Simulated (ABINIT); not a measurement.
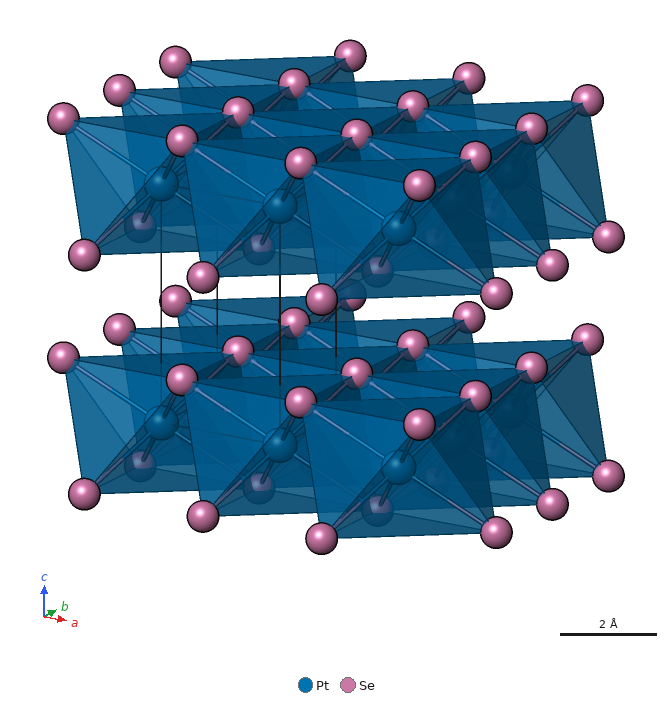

The structure (polyhedral view of the cell of the calculation, repeated 2 × 2 × 1, seen slightly off an axis; polyhedra are completed across the faces of the cell).

**Single-point calculation of PtSe2**

- system: PtSe2 (P-3m1, 3 atoms in the cell)
- method: Kohn-Sham DFT of a periodic cell, BLYP, JTH PAW PBE v2.0, no spin polarisation (ABINIT 10.8.3)

The structure derives from an entry of the Crystallography Open Database.

**Output**
```
.Version 10.8.3 of ABINIT
 Symmetries : space group P-3 m 1 (#164); Bravais hP (primitive hexag.)
================================================================================
 Values of the parameters that define the memory need of the present run
     intxc =       0    ionmov =       0      iscf =      17    lmnmax =      18
     lnmax =       6     mgfft =      36  mpssoang =       3    mqgrid =    3001
     natom =       3  nloc_mem =       2    nspden =       1   nspinor =       1
    nsppol =       1      nsym =      12    n1xccc =       1    ntypat =       2
    occopt =       6   xclevel =       2
       mpw =        1267          nfft =       26244          nkpt =          40
 PAW method is used; the additional fine FFT grid is defined by:
   mgfftf=        50    nfftf =     64800
================================================================================
================================================================================

--------------------------------------------------------------------------------
------------- Echo of variables that govern the present computation ------------
--------------------------------------------------------------------------------
 -outvars: echo values of preprocessed input variables --------
            acell      1.0000000000E+00  1.0000000000E+00  1.0000000000E+00 Bohr
              amu      1.95080000E+02  7.89600000E+01
             ecut      1.60000000E+01 Hartree
           enunit           2
              ixc     -106131
         kptrlatt        8    0    0      0    8    0      0    0    5
          kptrlen      4.78289682E+01
            natom           3
            nband          15
            ngfft          27      27      36
          ngfftdg          36      36      50
             nkpt          40
            nstep         100
             nsym          12
           ntypat           2
           occopt           6
        pawecutdg      3.20000000E+01 Hartree
         pawxcdev           0
           prtden           0
        prtebands           0
           prteig           0
            prtwf           0
            rprim      7.0373400881E+00  0.0000000000E+00  0.0000000000E+00
                      -3.5186700441E+00  6.0945152914E+00  0.0000000000E+00
                       0.0000000000E+00  0.0000000000E+00  9.5657936429E+00
          spgroup         164
           tolvrs      1.00000000E-09
           tsmear      3.67493000E-03 Hartree
            typat      1  2  2
           useylm           1
           xangst      0.0000000000E+00  0.0000000000E+00  0.0000000000E+00
                       1.8619999987E+00  1.0750262005E+00  3.7964999974E+00
                      -1.7639288942E-11  2.1500524010E+00  1.2654999991E+00
            xcart      0.0000000000E+00  0.0000000000E+00  0.0000000000E+00
                       3.5186700440E+00  2.0315050971E+00  7.1743452322E+00
                      -3.3333425155E-11  4.0630101943E+00  2.3914484107E+00
             xred      0.0000000000E+00  0.0000000000E+00  0.0000000000E+00
                       6.6666666667E-01  3.3333333333E-01  7.5000000000E-01
                       3.3333333333E-01  6.6666666667E-01  2.5000000000E-01
            znucl       78.00000   34.00000

================================================================================

 chkinp: Checking input parameters for consistency.

================================================================================
== DATASET  1 ==================================================================

--- !DatasetInfo
iteration_state: {dtset: 1, }
dimensions: {natom: 3, nkpt: 40, mband: 15, nsppol: 1, nspinor: 1, nspden: 1, mpw: 1267, }
cutoff_energies: {ecut:  16.0, pawecutdg:  32.0, }
electrons: {nelect:   2.20000000E+01, charge:   0.00000000E+00, occopt:   6.00000000E+00, tsmear:   3.67493000E-03, }
meta: {optdriver: 0, ionmov: 0, optcell: 0, iscf: 17, paral_kgb: 0, }
...

 Real(R)+Recip(G) space primitive vectors, cartesian coordinates (Bohr,Bohr^-1):
 R(1)=  7.0373401  0.0000000  0.0000000  G(1)=  0.1420991  0.0820410  0.0000000
 R(2)= -3.5186700  6.0945153  0.0000000  G(2)=  0.0000000  0.1640820  0.0000000
 R(3)=  0.0000000  0.0000000  9.5657936  G(3)=  0.0000000  0.0000000  0.1045392
 Unit cell volume ucvol=  4.1026901E+02 bohr^3
 Angles (23,13,12)=  9.00000000E+01  9.00000000E+01  1.20000000E+02 degrees

 Coarse grid specifications (used for wave-functions):

 getcut: wavevector=  0.0000  0.0000  0.0000  ngfft=  27  27  36
         ecut(hartree)=     16.000   => boxcut(ratio)=   2.05384

 Fine grid specifications (used for densities):

 getcut: wavevector=  0.0000  0.0000  0.0000  ngfft=  36  36  50
         ecut(hartree)=     32.000   => boxcut(ratio)=   2.00888

--- Pseudopotential description ------------------------------------------------
- pspini: atom type   1  psp file is ./Pt.GGA_PBE-JTH.xml
 Pseudopotential format is: paw10
 basis_size (lnmax)=  6 (lmn_size= 18), orbitals=   0   0   1   1   2   2
 Spheres core radius: rc_sph= 2.51621648
 Shapefunction is SIN type: shapef(r)=[sin(pi*r/rshp)/(pi*r/rshp)]**2
 Radius for shape functions =  2.25451594
 Compensation charge density is not taken into account in XC energy/potential

- pspini: atom type   2  psp file is ./Se.GGA_PBE-JTH.xml
 Pseudopotential format is: paw10
 basis_size (lnmax)=  4 (lmn_size=  8), orbitals=   0   0   1   1
 Spheres core radius: rc_sph= 2.21132333
 Shapefunction is BESSEL type: shapef(r,l)=aa(1,l)*jl(q(1,l)*r)+aa(2,l)*jl(q(2,l)*r)
 Radius for shape functions =  2.00656599
 Compensation charge density is not taken into account in XC energy/potential

   2.07420303E+03                                ecore*ucvol(ha*bohr**3)
--------------------------------------------------------------------------------

================================================================================

--- !BeginCycle
iteration_state: {dtset: 1, }
solver: {iscf: 17, nstep: 100, nline: 4, wfoptalg: 10, }
tolerances: {tolvrs: 1.00E-09, }
...

     iter   Etot(hartree)      deltaE(h)  residm     nres2
 ETOT  1  -46.028039946617    -4.603E+01 6.537E-02 1.016E+01
 ETOT  2  -46.195540629323    -1.675E-01 1.057E-02 1.267E+01
 ETOT  3  -46.078686522671     1.169E-01 6.621E-03 8.308E-01
 ETOT  4  -46.093872312901    -1.519E-02 3.725E-03 2.388E-01
 ETOT  5  -46.094109230429    -2.369E-04 3.940E-03 2.806E-02
 ETOT  6  -46.094167639199    -5.841E-05 8.136E-04 3.061E-03
 ETOT  7  -46.094195911034    -2.827E-05 2.848E-04 3.203E-03
 ETOT  8  -46.094206489838    -1.058E-05 7.444E-05 4.125E-03
 ETOT  9  -46.094203242150     3.248E-06 2.588E-05 3.316E-03
 ETOT 10  -46.094201880050     1.362E-06 7.509E-06 2.416E-03
 ETOT 11  -46.094199692928     2.187E-06 6.305E-06 1.706E-03
 ETOT 12  -46.094194454199     5.239E-06 1.173E-06 7.067E-05
 ETOT 13  -46.094195272210    -8.180E-07 1.896E-06 1.910E-05
 ETOT 14  -46.094195267236     4.975E-09 4.159E-07 2.094E-06
 ETOT 15  -46.094195264224     3.012E-09 6.478E-07 8.197E-08
 ETOT 16  -46.094195265980    -1.757E-09 1.848E-07 5.388E-08
 ETOT 17  -46.094195265825     1.559E-10 2.868E-07 2.858E-09
 ETOT 18  -46.094195265865    -4.086E-11 8.228E-08 9.489E-09
 ETOT 19  -46.094195265837     2.841E-11 1.273E-07 2.700E-09
 ETOT 20  -46.094195265830     6.608E-12 3.662E-08 1.594E-10

 At SCF step   20       nres2   =  1.59E-10 < tolvrs=  1.00E-09 =>converged.

 Cartesian components of stress tensor (hartree/bohr^3)
  sigma(1 1)= -5.44590283E-04  sigma(3 2)=  0.00000000E+00
  sigma(2 2)= -5.44590284E-04  sigma(3 1)=  0.00000000E+00
  sigma(3 3)= -4.48149251E-04  sigma(2 1)=  9.66311280E-14

--- !ResultsGS
iteration_state: {dtset: 1, }
comment   : Summary of ground state results
lattice_vectors:
- [  7.0373401,   0.0000000,   0.0000000, ]
- [ -3.5186700,   6.0945153,   0.0000000, ]
- [  0.0000000,   0.0000000,   9.5657936, ]
lattice_lengths: [   7.03734,    7.03734,    9.56579, ]
lattice_angles: [ 90.000,  90.000, 120.000, ] # degrees, (23, 13, 12)
lattice_volume:   4.1026901E+02
convergence: {deltae:  6.608E-12, res2:  1.594E-10, residm:  3.662E-08, diffor: null, }
etotal    :  -4.60941953E+01
entropy   :   0.00000000E+00
fermie    :   1.57592985E-01
cartesian_stress_tensor: # hartree/bohr^3
- [ -5.44590283E-04,   9.66311280E-14,   0.00000000E+00, ]
- [  9.66311280E-14,  -5.44590284E-04,   0.00000000E+00, ]
- [  0.00000000E+00,   0.00000000E+00,  -4.48149251E-04, ]
pressure_GPa:   1.5077E+01
xred      :
- [  0.0000E+00,   0.0000E+00,   0.0000E+00, Pt]
- [  6.6667E-01,   3.3333E-01,   7.5000E-01, Se]
- [  3.3333E-01,   6.6667E-01,   2.5000E-01, Se]
cartesian_forces: # hartree/bohr
- [ -1.27540860E-29,  -7.36357499E-30,  -0.00000000E+00, ]
- [  2.55081720E-29,   5.89085999E-29,  -2.14932789E-02, ]
- [ -1.27540860E-29,  -5.15450249E-29,   2.14932789E-02, ]
force_length_stats: {min:   1.47271500E-29, max:   2.14932789E-02, mean:   1.43288526E-02, }
...

 Integrated electronic density in atomic spheres:
 ------------------------------------------------
 Atom  Sphere_radius  Integrated_density
    1        2.51622          8.74997766
    2        2.21132          3.95236820
    3        2.21132          3.95236820

================================================================================

 ----iterations are completed or convergence reached----

 Mean square residual over all n,k,spin=   10.140E-11; max=  36.621E-09
 reduced coordinates (array xred) for    3 atoms
       0.000000000000      0.000000000000      0.000000000000
       0.666666666667      0.333333333333      0.750000000000
       0.333333333333      0.666666666667      0.250000000000
 rms dE/dt=  9.6921E-02; max dE/dt=  2.0560E-01; dE/dt below (all hartree)
    1       0.000000000000      0.000000000000      0.000000000000
    2      -0.000000000000     -0.000000000000      0.205600270475
    3       0.000000000000      0.000000000000     -0.205600270475

 cartesian coordinates (angstrom) at end:
    1      0.00000000000000     0.00000000000000     0.00000000000000
    2      1.86199999872629     1.07502620050694     3.79649999744201
    3     -0.00000000001764     2.15005240101387     1.26549999914734

 cartesian forces (hartree/bohr) at end:
    1     -0.00000000000000    -0.00000000000000    -0.00000000000000
    2      0.00000000000000     0.00000000000000    -0.02149327887996
    3     -0.00000000000000    -0.00000000000000     0.02149327887996
 frms,max,avg= 1.0132029E-02 2.1493279E-02   0.000E+00  0.000E+00  0.000E+00 h/b

 cartesian forces (eV/Angstrom) at end:
    1     -0.00000000000000    -0.00000000000000    -0.00000000000000
    2      0.00000000000000     0.00000000000000    -1.10522883760227
    3     -0.00000000000000    -0.00000000000000     1.10522883760227
 frms,max,avg= 5.2100987E-01 1.1052288E+00   0.000E+00  0.000E+00  0.000E+00 e/A
 length scales=  1.000000000000  1.000000000000  1.000000000000 bohr
              =  0.529177210544  0.529177210544  0.529177210544 angstroms
 Fermi (or HOMO) energy (hartree) =   0.15759   Average Vxc (hartree)=  -0.36786
 Eigenvalues (hartree) for nkpt=  40  k points:
 kpt#   1, nband= 15, wtk=  0.00313, kpt=  0.0000  0.0000  0.0000 (reduced coord)
  -0.42265   -0.32208   -0.10681   -0.08260   -0.08260    0.00702    0.00702    0.05965
   0.11586    0.11586    0.16939    0.20690    0.20690    0.29742    0.31070
      occupation numbers for kpt#   1
   2.00000    2.00000    2.00000    2.00000    2.00000    2.00000    2.00000    2.00000
   2.00000    2.00000   -0.00005    0.00000    0.00000    0.00000    0.00000
 prteigrs : prtvol=0 or 1, do not print more k-points.

 Fermi (or HOMO) energy (eV) =   4.28832   Average Vxc (eV)= -10.00988
 Eigenvalues (   eV  ) for nkpt=  40  k points:
 kpt#   1, nband= 15, wtk=  0.00313, kpt=  0.0000  0.0000  0.0000 (reduced coord)
 -11.50091   -8.76434   -2.90636   -2.24753   -2.24753    0.19097    0.19097    1.62316
   3.15259    3.15259    4.60943    5.63002    5.63002    8.09315    8.45455
 prteigrs : prtvol=0 or 1, do not print more k-points.

--- !EnergyTerms
iteration_state     : {dtset: 1, }
comment             : Components of total free energy in Hartree
kinetic             :  1.48187286957685E+01
hartree             :  8.21955427478913E+00
xc                  : -1.54210922970445E+01
Ewald energy        : -4.30911328099720E+01
psp_core            :  5.05571456036532E+00
local_psp           : -2.51956388771832E+01
PAW spherical_terms :  9.51969679906388E+00
internal            : -4.60941696542128E+01
'-kT*entropy'       : -1.41516843115409E-05
total_energy        : -4.60941838058972E+01
total_energy_eV     : -1.25428663923551E+03
...

--- !EnergyTermsDC
iteration_state     : {dtset: 1, }
comment             : '"Double-counting" decomposition of free energy'
band_energy         : -1.41399097574110E+00
Ewald energy        : -4.30911328099720E+01
psp_core            :  5.05571456036532E+00
xc_dc               : -1.32592768901457E+01
PAW spherical_terms :  6.61450500134740E+00
internal            : -4.60941811141461E+01
'-kT*entropy'       : -1.41516843115409E-05
total_energy_dc     : -4.60941952658304E+01
total_energy_dc_eV  : -1.25428695107618E+03
...

--- !EnergyTermsWithPAWCore
iteration_state     : {dtset: 1, }
comment             : 'Components of total free energy, including PAW core contributions'
Total energy        : -2.32757010802035E+04
Total energy DC     : -2.32757010916634E+04
Total energy (eV)   : -6.33364092239415E+05
Total energy DC (eV): -6.33364092551255E+05
...

 Cartesian components of stress tensor (hartree/bohr^3)
  sigma(1 1)= -5.44590283E-04  sigma(3 2)=  0.00000000E+00
  sigma(2 2)= -5.44590284E-04  sigma(3 1)=  0.00000000E+00
  sigma(3 3)= -4.48149251E-04  sigma(2 1)=  9.66311280E-14

-Cartesian components of stress tensor (GPa)         [Pressure=  1.5077E+01 GPa]
- sigma(1 1)= -1.60223993E+01  sigma(3 2)=  0.00000000E+00
- sigma(2 2)= -1.60223993E+01  sigma(3 1)=  0.00000000E+00
- sigma(3 3)= -1.31850062E+01  sigma(2 1)=  2.84298594E-09

== END DATASET(S) ==============================================================
================================================================================

 -outvars: echo values of variables after computation  --------
            acell      1.0000000000E+00  1.0000000000E+00  1.0000000000E+00 Bohr
           etotal     -4.6094195266E+01
            fcart     -1.2754086011E-29 -7.3635749917E-30 -0.0000000000E+00
                       2.5508172022E-29  5.8908599933E-29 -2.1493278880E-02
                      -1.2754086011E-29 -5.1545024942E-29  2.1493278880E-02
            rprim      7.0373400881E+00  0.0000000000E+00  0.0000000000E+00
                      -3.5186700441E+00  6.0945152914E+00  0.0000000000E+00
                       0.0000000000E+00  0.0000000000E+00  9.5657936429E+00
           strten     -5.4459028338E-04 -5.4459028351E-04 -4.4814925050E-04
                       0.0000000000E+00  0.0000000000E+00  9.6631128008E-14
           xangst      0.0000000000E+00  0.0000000000E+00  0.0000000000E+00
                       1.8619999987E+00  1.0750262005E+00  3.7964999974E+00
                      -1.7639288942E-11  2.1500524010E+00  1.2654999991E+00
             xred      0.0000000000E+00  0.0000000000E+00  0.0000000000E+00
                       6.6666666667E-01  3.3333333333E-01  7.5000000000E-01
                       3.3333333333E-01  6.6666666667E-01  2.5000000000E-01
 Calculation completed.
```

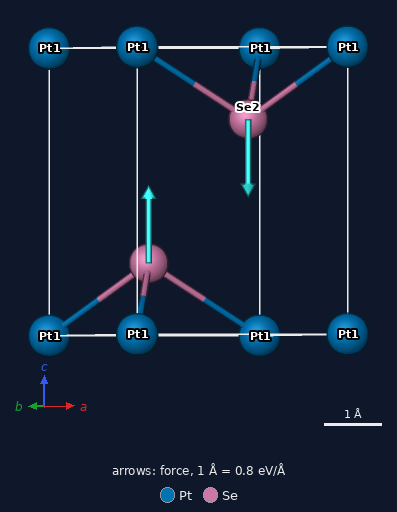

Forces on the atoms as teal arrows (ball-and-stick view of the cell of the calculation, seen at an oblique angle; atoms are numbered from 1 in the order of the input). The largest act on Se2, Se3 (1.11 eV/Å). The geometry is not a stationary point of this energy.

The run was set up as follows.

**The input**
```
pp_dirpath "./"
pseudos "Pt.GGA_PBE-JTH.xml, Se.GGA_PBE-JTH.xml"

acell 3*1.0
rprim
     7.0373400881     0.0000000000     0.0000000000
    -3.5186700441     6.0945152914     0.0000000000
     0.0000000000     0.0000000000     9.5657936429
ntypat 2
znucl 78 34
natom 3
typat 1 2 2
xred
     0.0000000000     0.0000000000     0.0000000000
     0.6666666667     0.3333333333     0.7500000000
     0.3333333333     0.6666666667     0.2500000000

ecut 435.382180 eV
pawecutdg 32.0
pawxcdev 0

kptopt 1
ngkpt 8 8 5
nshiftk 1
shiftk 0.0 0.0 0.0

ixc -106131

nband 15
occopt 6
tsmear 0.00367493

nstep 100
tolvrs 1.0e-9

iomode 3
prtwf 0
prtden 0
prteig 0
prtebands 0
enunit 2
```

Run as:
```bash
abinit run.abi > log 2>&1
```

**Key numbers**

| quantity | value |
| --- | --- |
| outcome | converged |
| space group (tolerance 0.01 Å) | P-3m1 (164) |
| electrons treated | 22 |
| free energy | −1254.2870 eV |
| Fermi energy | 4.288 eV |
| gap on the k-point mesh | none (metallic) |
| pressure | 15.08 GPa |
| largest force (length of the vector) | 1.105 eV/Å |
| hardware | 1 thread of Arm Neoverse V2, 24 GiB of memory available, shared host |
| wall time | 42 s |
| peak memory | 0.12 GiB |

Spin–orbit coupling is left out, which matters for Pt. The cell is under a pressure of 15.1 GPa at this level, so it is not at its volume of zero pressure.
